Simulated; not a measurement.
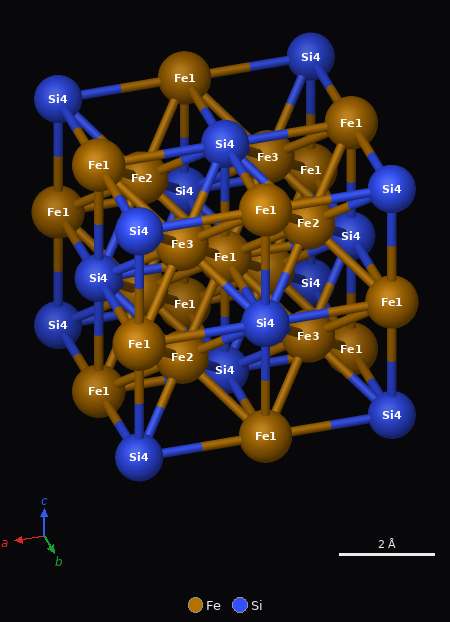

*The structure (ball-and-stick view of the cell 4 times as large as that of the calculation, set on its symmetry axes, seen at an oblique angle; atoms are numbered from 1 in the order of the input).*

Near neighbours in the crystal (not all of them lie inside the picture): Fe has 8 Fe at 2.43 Å and 6 Si at 2.80 Å; Fe has 4 Fe at 2.43 Å and 4 Si at 2.43 Å; Si has 14 Fe at 2.43 to 2.80 Å.

# Fe$_{3}$Si: band-structure calculation (part 1 of 2)

System: Fe$_{3}$Si (4 atoms in the cell).
Method: DFT PBEsol, scalar-relativistic, plane waves, PAW, spin-polarised.

The structure derives from an entry of the Crystallography Open Database. Figures and captions count atoms from 1; the log counts them from 0 in places.

Input file:
```yaml
crystal:
  lattice:
    - [0.0, 2.8009639724, 2.8009639724]
    - [2.8009639724, 0.0, 2.8009639724]
    - [2.8009639724, 2.8009639724, 0.0]
  atoms:
    - { symbol: Fe, position: [0.5, 0.5, 0.5], spin: 2.78 }
    - { symbol: Fe, position: [0.25, 0.25, 0.25], spin: 1.45 }
    - { symbol: Fe, position: [0.75, 0.75, 0.75], spin: 1.45 }
    - { symbol: Si, position: [0.0, 0.0, 0.0] }
basis:
  ecutwfc: 420
kpoints:
  mp_grid: { grid: [14, 14, 14] }
  band_path:
    path:
      - [[0.0, 0.0, 0.0], [0.5, 0.0, 0.5], [0.625, 0.25, 0.625]]
      - [[0.375, 0.375, 0.75], [0.0, 0.0, 0.0], [0.5, 0.5, 0.5], [0.5, 0.25, 0.75], [0.5, 0.0, 0.5]]
    npoints: 14
hamiltonian:
  xc: pbesol
scf:
  occupations: { method: gaussian, width: 0.1 }
  n_extra_bands: 10
output:
  forces: true
  stress: true
  eigenvalues: true
  populations: true
  dos: { projected: true, de: 0.02, nscf_kmesh: { grid: [21, 21, 21] } }
  bader: true
  write_density: true
  write_potential: true
  elf: true
  volumetric_format: npy
magnetization:
  spin_polarized: true
```

Hardware: 1 thread of Arm Neoverse V2, 24 GiB of memory available, shared host.

Launch command:
```bash
dft run input.yaml --threads 1 --pin off --max-ram 2560MiB --backend cpu --events-out ev --progress --plain --runs-dir out
```

The program's output:
```
scf.n_extra_bands = 10 over 26 filled bands (N_el = 52.0): the run solves 36 bands
Engine: dft, aarch64-unknown-linux-gnu
Pseudopotentials: kind: paw
Pseudopotential: Fe, paw, valence charge 16, recommended cutoff 420 eV (normal), Fe.paw
Pseudopotential: Si, paw, valence charge 4, recommended cutoff 420 eV (normal), Si.paw
Functional definition: PBEsol
  exchange = pbesol_x
  correlation = pbesol_c
Crystal: 4 atoms, lattice volume = 43.949 Å³
Basis set: ecut = 420 eV, 869 PW (Γ), exchange–correlation on 54×54×54 points (8 copies of the dense FFT grid, shifted against one another)
Bands: 36, of which v1, the nominal top of the filled ones, is band 26 counted from 1 (25 counted from 0)
Symmetry: 48 space group operations
Space group: Fm-3m (ITA 225), of the structure as read, at distance tolerance 3.5e-5 Å
Magnetic group: BNS 225.116 (UNI 1618), of the structure as read, at distance tolerance 3.5e-5 Å
k-points: 104 of 2744
Non-local potential: Fe, projectors of the file, l = 0: 3, l = 1: 2, l = 2: 3, l = 3: 1
Non-local potential: Si, projectors of the file, l = 0: 2, l = 1: 2, l = 2: 2
PAW form: soft (Blöchl's): semilocal exchange-correlation on the pseudo side does not see the compensation charge
PAW frozen core: Fe, regenerated for the run's functional, and the local potential with it (the file was generated under x = pbe(κ = 0.804, μ = 0.2195149727645171), c = pbe(β = 0.06672455060314922))
PAW frozen core: Si, regenerated for the run's functional, and the local potential with it (the file was generated under x = pbe(κ = 0.804, μ = 0.2195149727645171), c = pbe(β = 0.06672455060314922))
PAW one-centre angular grid: Fe, 590 points (default); XC on 64 Gauss nodes
PAW one-centre angular grid: Si, 110 points (default); XC on 64 Gauss nodes
Initial density: superposition of atomic densities (chi_scale 0.1, normalization cell)
Starting moments: Σ|m| = 5.68 μB on 3 of 4 sites
Initial wavefunctions: pseudopotential atomic-orbital guess
Functional: x = pbesol(κ = 0.804, μ = 0.12345679012345678), c = pbesol(β = 0.046)
SCF iter   1: F=—  HF=-13968.666600 eV  |F-HF|=—  |Δ(HF+E_count)|=         —  Δρ=9.42e-2 (↑9.42e-2 ↓5.66e-2)  dr2=4.94e0  dr2_m=6.42e-1  M=4.237 μB ∫|m|=4.368 μB  β_m=0.30  ethr=3.10e-3  ⟨swp⟩=5.3  Hψ=26462  notcnv=0  defer=9
Mixer restart at iter 1: flushing history
preconditioner: auto → Kerker (q_TF=auto, 2.806 Å⁻¹)  [metal: Δε(μ)=0.002 eV  Ē_g=7.465 eV  σ=0.100 eV  W_gap=0.01  n_scr=14 (ndim 8)  ℏωp=29.6 eV  f_vac=0.000  D(μ)=5.29/eV (n_scr^D=64)]
spin=Collinear: Kerker preconditioning applied to the charge; magnetization (m = ρ↑ − ρ↓) channel mixes plain (no charge-response kernel on spin).
SCF iter   2: F=—  HF=-13966.909597 eV  |F-HF|=—  |Δ(HF+E_count)|=    1.76e0  Δρ=3.62e-2 (↑1.23e-2 ↓3.62e-2)  dr2=4.49e-1  dr2_m=1.46e-1  M=5.005 μB ∫|m|=5.222 μB  β_m=0.33  ethr=3.10e-3  ⟨swp⟩=2.4  Hψ=13060  notcnv=0  defer=618
SCF iter   3: F=—  HF=-13967.880743 eV  |F-HF|=—  |Δ(HF+E_count)|=   9.71e-1  Δρ=2.17e-2 (↑2.00e-2 ↓2.17e-2)  dr2=2.16e-1  dr2_m=1.28e-1  M=5.115 μB ∫|m|=5.384 μB  β_m=0.66  ethr=8.64e-4  ⟨swp⟩=2.0  Hψ=8914  notcnv=0  defer=618
SCF iter   4: F=—  HF=-13969.338641 eV  |F-HF|=—  |Δ(HF+E_count)|=    1.46e0  Δρ=1.88e-2 (↑1.88e-2 ↓6.99e-3)  dr2=2.46e-1  dr2_m=3.44e-2  M=5.058 μB ∫|m|=5.402 μB  β_m=0.83  ethr=4.15e-4  ⟨swp⟩=2.5  Hψ=12420  notcnv=0  defer=618
SCF iter   5: F=—  HF=-13969.566768 eV  |F-HF|=—  |Δ(HF+E_count)|=   2.28e-1  Δρ=1.34e-2 (↑1.34e-2 ↓1.00e-2)  dr2=1.31e-1  dr2_m=1.59e-2  M=5.028 μB ∫|m|=5.394 μB  β_m=0.64  ethr=4.15e-4  ⟨swp⟩=2.6  Hψ=13513  notcnv=0  defer=630
SCF iter   6: F=—  HF=-13969.534907 eV  |F-HF|=—  |Δ(HF+E_count)|=         —  Δρ=4.05e-3 (↑1.50e-3 ↓4.05e-3)  dr2=4.07e-3  dr2_m=1.81e-3  M=4.967 μB ∫|m|=5.345 μB  β_m=0.64  ethr=2.53e-4  ⟨swp⟩=2.2  Hψ=13093  notcnv=0  defer=634
Mixer restart at iter 6: flushing history
SCF iter   7: F=—  HF=-13969.542036 eV  |F-HF|=—  |Δ(HF+E_count)|=   7.13e-3  Δρ=2.10e-3 (↑1.01e-3 ↓2.10e-3)  dr2=1.03e-3  dr2_m=6.49e-4  M=4.976 μB ∫|m|=5.355 μB  β_m=0.82  ethr=7.82e-6  ⟨swp⟩=2.4  Hψ=12747  notcnv=0  defer=634
SCF iter   8: F=—  HF=-13969.544627 eV  |F-HF|=—  |Δ(HF+E_count)|=   2.59e-3  Δρ=1.76e-3 (↑1.60e-3 ↓1.76e-3)  dr2=3.31e-3  dr2_m=1.62e-4  M=4.993 μB ∫|m|=5.372 μB  β_m=0.69  ethr=1.98e-6  ⟨swp⟩=2.0  Hψ=13450  notcnv=0  defer=634
SCF iter   9: F=—  HF=-13969.544117 eV  |F-HF|=—  |Δ(HF+E_count)|=   5.09e-4  Δρ=5.40e-4 (↑5.40e-4 ↓3.28e-4)  dr2=1.76e-4  dr2_m=1.07e-5  M=4.994 μB ∫|m|=5.375 μB  β_m=0.81  ethr=1.98e-6  ⟨swp⟩=2.0  Hψ=13116  notcnv=0  defer=633
SCF iter  10: F=—  HF=-13969.544200 eV  |F-HF|=—  |Δ(HF+E_count)|=   8.28e-5  Δρ=2.05e-4 (↑2.05e-4 ↓7.02e-5)  dr2=1.56e-5  dr2_m=3.88e-6  M=4.994 μB ∫|m|=5.375 μB  β_m=0.90  ethr=3.39e-7  ⟨swp⟩=2.1  Hψ=10687  notcnv=0  defer=626
SCF iter  11: F=—  HF=-13969.544197 eV  |F-HF|=—  |Δ(HF+E_count)|=   2.88e-6  Δρ=5.07e-5 (↑4.24e-5 ↓5.07e-5)  dr2=1.01e-6  dr2_m=5.81e-7  M=4.995 μB ∫|m|=5.376 μB  β_m=0.95  ethr=3.00e-8  ⟨swp⟩=2.5  Hψ=11350  notcnv=0  defer=626
SCF iter  12: F=—  HF=-13969.544198 eV  |F-HF|=—  |Δ(HF+E_count)|=   3.51e-7  Δρ=3.06e-5 (↑2.78e-5 ↓3.06e-5)  dr2=1.00e-6  dr2_m=4.21e-8  M=4.995 μB ∫|m|=5.376 μB  β_m=0.95  ethr=1.94e-9  ⟨swp⟩=2.0  Hψ=12452  notcnv=0  defer=626
SCF iter  13: F=—  HF=-13969.544197 eV  |F-HF|=—  |Δ(HF+E_count)|=   1.70e-7  Δρ=2.29e-5 (↑2.29e-5 ↓1.30e-5)  dr2=4.11e-7  dr2_m=1.06e-8  M=4.995 μB ∫|m|=5.376 μB  β_m=0.84  ethr=1.93e-9  ⟨swp⟩=2.3  Hψ=11913  notcnv=0  defer=626
SCF iter  14: F=—  HF=-13969.544197 eV  |F-HF|=—  |Δ(HF+E_count)|=   5.13e-8  Δρ=7.56e-6 (↑6.41e-6 ↓7.56e-6)  dr2=6.19e-8  dr2_m=8.49e-10  M=4.995 μB ∫|m|=5.376 μB  β_m=0.92  ethr=7.90e-10  ⟨swp⟩=2.0  Hψ=9195  notcnv=0  defer=626
SCF iter  15: F=-13969.544197 eV  HF=-13969.544197 eV  |F-HF|=6.51e-8  |Δ(HF+E_count)|=   9.87e-9  Δρ=8.88e-6 (↑3.68e-6 ↓8.88e-6)  dr2=6.89e-8  dr2_m=2.94e-9  M=4.995 μB ∫|m|=5.376 μB  ethr=1.19e-10  ⟨swp⟩=10.1  Hψ=45491  notcnv=0
SCF 1 converged in 15 iterations: F = -13969.544197 eV  dr2 = 6.89e-8
  greatest PAW one-centre occupation: 1.002 electrons in one spin orbital (limit 2), on the Fe atom at site 0 (counted from 0), in its partial waves of l = 1
```

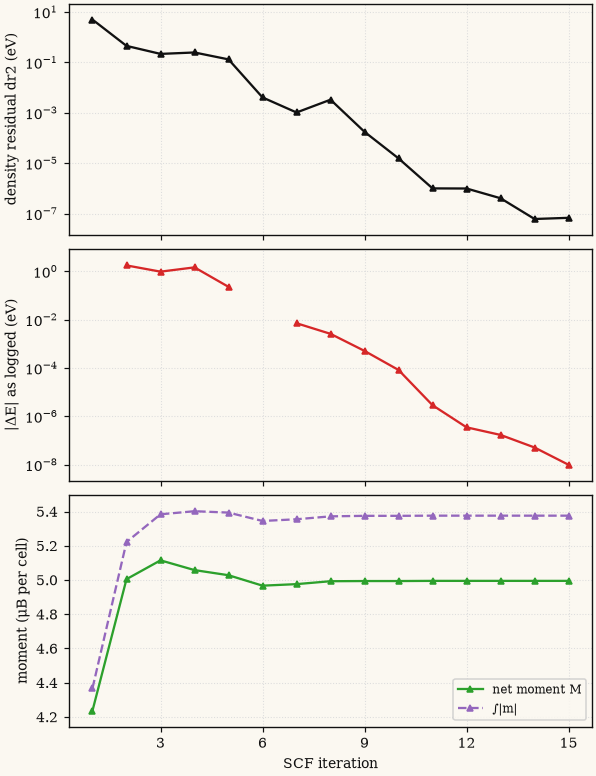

*Convergence of the self-consistent field: density residual dr2, size of the energy change and magnetic moment against the SCF iteration.*

The residual comes down, with one marked jump up, by a factor of about 3, at step 8. The net moment goes from 4.2 to 5.0 μB per cell.

```
NSCF: frozen V_eff on 86 k-points
NSCF: frozen V_eff on 286 k-points
SCF converged after 15 iterations
Magnetization: 4.9948 μB (28.4974 up, 23.5026 down)
Absolute magnetization: 5.3766 μB (∫|ρ↑−ρ↓|, with the PAW one-centre terms)
Spin contamination: 0.0774 ħ² per cell (⟨S²⟩ above its minimum at these occupations)
Per-site moments (μB) at R_I (Å): [(2.521052576156224, 1.0006037065131423), (1.3031307030228778, 1.0006037065131423), (1.3031307030228776, 1.0006037065131423), (-0.05646300341255508, 1.0006037065131423)]
Free energy (F): -13969.544197 eV
Harris-Foulkes:  -13969.544197 eV  (|F-HF|=6.51e-8)
Internal energy: -13969.529644 eV  (E = F + TS)
E sigma→0 (E₀):  -13969.536921 eV
Entropy (-TS):   -0.014553 eV (-3.638 meV/atom)
Fermi energy:    18.074728 eV
--- Per-component energies (eV) ---
  E_band       = -613.684080
  E_kinetic    = 1105.945894
  E_local      = -7015.986284  (includes V_loc(G=0)·N_el)
  E_nonlocal   = 680.520920
  E_hartree    = 3008.264727
  E_xc         = -410.559289
  E_vxc        = -507.179212  (∫ρ·V_xc dr)
  E_paw        = -4502.816067  (= ΣΔE_a)
  E_vpaw       = -893.510177  (= ΣTr[D̂ρ^β])
  E_aug_tail   = 0.002592  (compensation charges beyond the density's cutoff)
  E_ewald      = -6835.471305
  E_core_change = 0.569166  (= ΣΔE_core)
  E_smearing   = -0.014553  (= −TS)
  E_closure    = -0.000000  (closes the sum)
  Σ components = -13969.544197   (vs F -13969.544197, Δ=0.00e0)
--- Forces (eV/Å), atoms counted from 1 ---
  atom   1  Fe     0.00000000    -0.00000000    -0.00000000
  atom   2  Fe     0.00000000    -0.00000000    -0.00000000
  atom   3  Fe     0.00000000    -0.00000000    -0.00000000
  atom   4  Si    -0.00000000     0.00000000    -0.00000000
  max |Σ_I F_I| component: 2.78e-17 eV/Å
--- Stress (GPa, compression-positive) ---
       -8.497822       0.000000      -0.000000
        0.000000      -8.497822      -0.000000
       -0.000000      -0.000000      -8.497822
  P = ⅓ Tr σ = -8.4978 GPa (-84.978 kbar)
--- Band table (eV; the first three rows and the last of 208) ---
  k-point 0 ↑: bands = ["-70.2609", "-69.0324", "-69.0151", "-36.4544", "-36.4544", "-36.4544", "-35.2724", "-35.2724", "-35.2724", "-35.1961", "-35.1961", "-35.1961", "6.4426", "13.4565", "13.4565", "13.7093", "13.7093", "13.7093", "14.7924", "14.7924", "14.7924", "16.8765", "16.8765", "17.4184", "17.4184", "17.4184", "17.8408", "17.8408", "21.7679", "22.3291", "22.3291", "22.3291", "23.5147", "23.5147", "23.5147", "27.0974"]
```

The PBEsol single point behind this (4 atoms in its input) took 1.8 min of wall time on one thread of Arm Neoverse V2. The machine was shared with other jobs. The program was a development build.
